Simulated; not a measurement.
Structure data:

```
Gd In Ge
1.0
     7.44743    0.00000    0.00000
     0.00000    7.44743    0.00000
     0.00000    0.00000    4.21160
Gd In Ge
4 2 4
Direct
  0.17853 0.67853 0.50000
  0.32147 0.17853 0.50000
  0.82147 0.32147 0.50000
  0.67853 0.82147 0.50000
  0.00000 0.00000 0.00000
  0.50000 0.50000 0.00000
  0.38015 0.88015 0.00000
  0.11985 0.38015 0.00000
  0.61985 0.11985 0.00000
  0.88015 0.61985 0.00000
```

Question: Describe what this structure looks like.

Answer: Chemical formula Gd2InGe2. Space group P4/mbm (No. 127), lattice primitive tetragonal. Cell content 4 Gd, 2 In, 4 Ge; Z = 2. Gd is surrounded by six Ge at 2.99 to 3.09 Å. Each In atom has four Ge in a square planar arrangement at 2.97 Å around it. Ge bonds to six Gd, two In and one Ge (2.99 to 3.09 Å to Gd, 2.97 Å to In, 2.52 Å to Ge). The bonds build a three-dimensional framework.

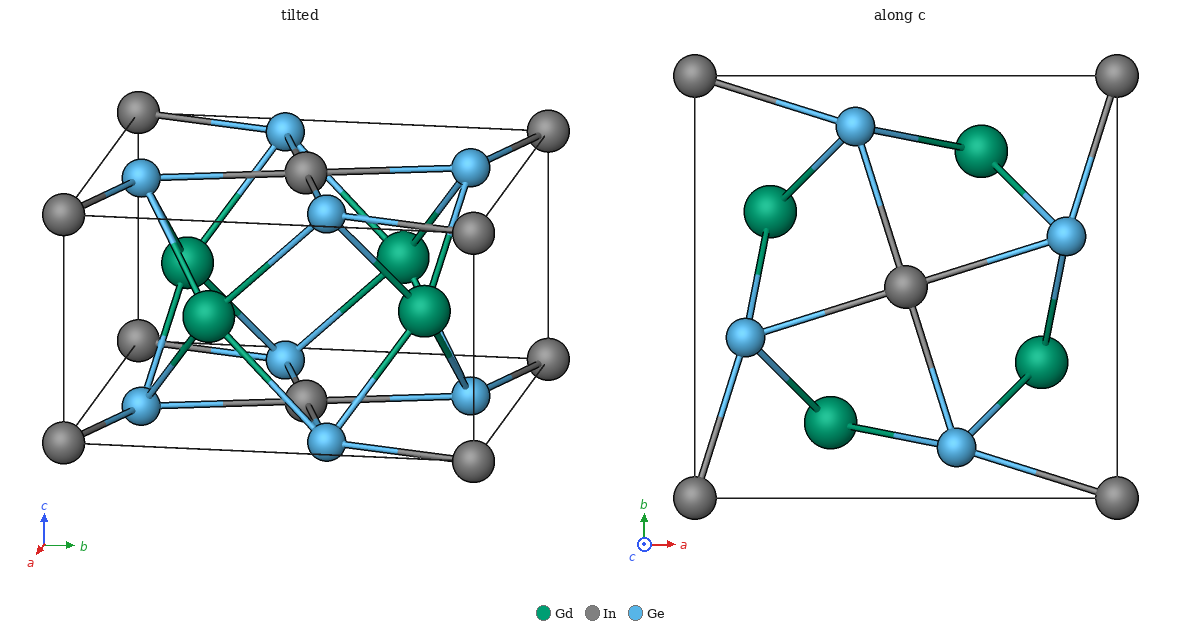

Structure drawing (ball-and-stick), viewed slightly off an axis and along the c axis. The parallelepiped is the conventional unit cell. Colours: gadolinium teal, indium grey, germanium blue.

Origin of the cell: a structure based on an entry of the Crystallography Open Database. It was relaxed at fixed volume with DFT PBE, scalar-relativistic, plane waves, PAW.

Timing: the PBE fixed-volume relaxation behind this (10 atoms in its input) took 1.7 min on 4 threads of AMD EPYC 7R43 (Zen 3), with a peak memory of 1.5 GiB. The command was `dft run input.yaml --threads 4 --pin off --max-ram 8192MiB --backend cpu --events-out ev --progress --plain --runs-dir out`. The host was shared with other jobs. The program was a development build.
